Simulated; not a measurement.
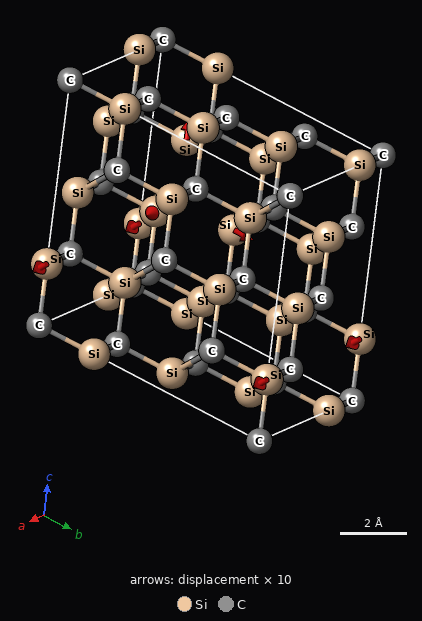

This is a relaxation of a defect cell of composition Si$_{16}$C$_{15}$ (cell charge +1). The starting structure is drawn; red arrows show the displacements, 10 times their true length.

A ball-and-stick model of the cell of the calculation, seen slightly off an axis.

Case: C vacancy (site a), charge +1, atoms relaxed at the host's cell.

These are results of DFT PBE, scalar-relativistic, plane waves, PAW, not measurements. (plane-wave cutoff 420 eV; k-point mesh 2 × 2 × 2; occupations gaussian; smearing width 0.01 eV; mesh shifted by (0.5, 0.5, 0.5); collinear spin; atoms relaxed in a fixed cell; force threshold 0.025 eV/Å; at most 45 steps)

What did the optimiser do to the structure, and how much energy did it gain?

Over 3 geometry steps the energy falls by 0.133 eV per cell of the calculation. Largest force component: 0.51 eV/Å at the start, 0.0024 eV/Å at the end. The largest moves, 0.071 Å, are those of Si atoms. By element the largest moves are Si 0.071 Å, C 0.005 Å. The lattice vectors keep their values. Among the contacts that change: C–Si 1.902 → 1.879 Å, C–Si 1.903 → 1.909 Å. Bond angles that change, for instance: C–Si–C 109.4° → 111.5°, Si–C–Si 109.4° → 107.3°.

Limits of the set-up: the k-point mesh is coarse for a cell with partly filled bands; the periodic images lie only 7.6 Å apart, so the values are limited by the cell's size; the cell is charged, on a uniform background, and energies carry no finite-size correction.

Cost: a run of the PBE relaxation behind this (31 atoms in its input) needed 27 s of wall time on 4 threads of Arm Neoverse V1, with a peak memory of 0.9 GiB. The command was `dft run input.yaml --threads 4 --pin off --max-ram 6144MiB --backend cpu --events-out ev --progress --plain --runs-dir out`. The machine was shared, so the time is rough. The program was a development build.
